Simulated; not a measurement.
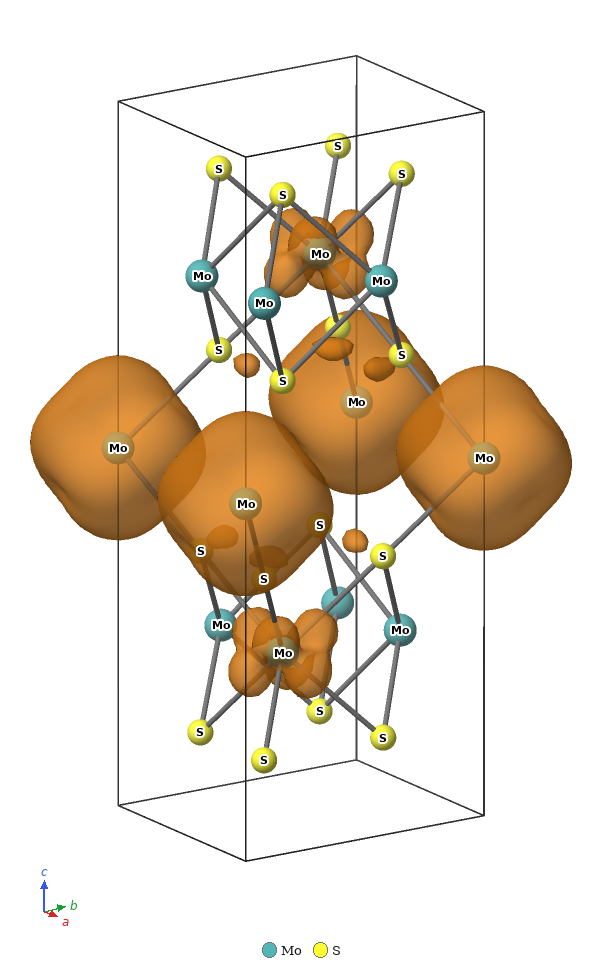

*Mo₉S₁₆ (cell charge +1, with a compensating background) (cell with a defect). Isosurface of the spin density (up minus down) at +0.03 e/Å³ (orange), seen slightly off an axis. Sticks mark near contacts.*

Spin-polarised.

Theory: DFT PBE+D3(BJ), scalar-relativistic, plane waves, PAW.

The density is the valence pseudo-density of a PAW calculation; it isn't the true density close to the nuclei.

**Describe the spin distribution.**

The largest spin moments sit on Mo: +1.5 μB in one cell of 25 atoms, with smaller moments on other sites: Mo (up to +0.13 μB): with much of the spin spread outside that site. The cell of the calculation (25 atoms) carries 2.8 μB of net spin moment.

The PBE+D3(BJ) relaxation behind this (25 atoms in its input) took 6.1 min on 4 threads of Arm Neoverse V2, with a peak memory of 1.6 GiB. The host was shared with other jobs. The program was a development build.
